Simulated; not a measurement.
Read the following structure.

```
Te Pt
1.0
     3.97164    0.00000    0.00000
    -1.98582    3.43954    0.00000
     0.00000    0.00000   19.64401
Te Pt
6 6
Direct
  0.66667 0.33333 0.93385
  0.66667 0.33333 0.73281
  0.33333 0.66667 0.26719
  0.33333 0.66667 0.06615
  0.00000 0.00000 0.60052
  0.00000 0.00000 0.39948
  0.00000 0.00000 0.87071
  0.33333 0.66667 0.79595
  0.66667 0.33333 0.20405
  0.00000 0.00000 0.12929
  0.33333 0.66667 0.53738
  0.66667 0.33333 0.46262
```

**What crystal do these data define?**

Chemical formula TePt. The symmetry is that of R-3m (No. 166), on a rhombohedral (trigonal R) lattice. With Z = 6, the cell contains 6 Te, 6 Pt. Te is coordinated by three Pt in a trigonal pyramidal arrangement at 2.61 Å. Pt is coordinated by three Te in a trigonal pyramidal arrangement at 2.61 Å. Some metal-metal contacts may not be counted. The contacts within bonding distance build TePt layers parallel to (001).

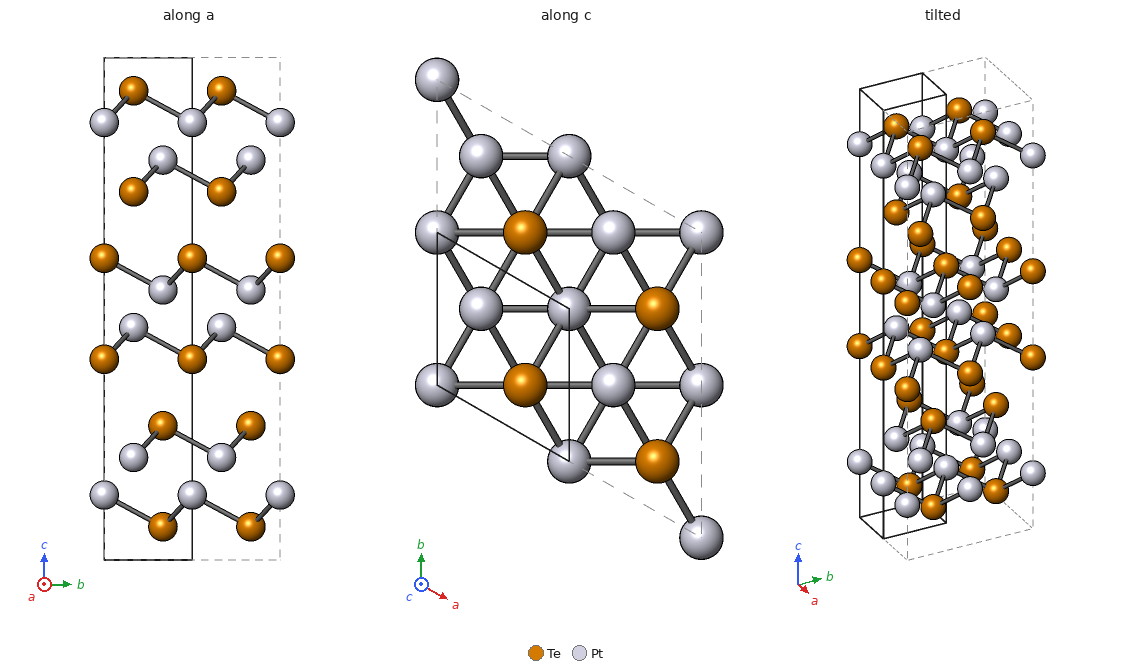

The image is a ball-and-stick drawing of a crystal, viewed along the a axis, along the c axis and slightly off an axis. The solid box is one conventional unit cell, and 2×2×1 cells are shown. Colours: tellurium orange, platinum light grey.

Starting structure: a structure as deposited in the Crystallography Open Database. The final geometry of a relaxation with the program, DFT PBE+D3(BJ), scalar-relativistic, plane waves, PAW is shown.

Cost: a run of the PBE+D3(BJ) cell relaxation behind this (4 atoms in its input) needed 37 s of wall time on 4 threads of Intel Xeon 6975P-C (Granite Rapids), with a peak memory of 0.85 GiB. Launch command: `dft run input.yaml --threads 4 --pin off --max-ram 10240MiB --backend cpu --events-out ev --progress --plain --runs-dir out`. The host was shared with other jobs. The program was a development build.
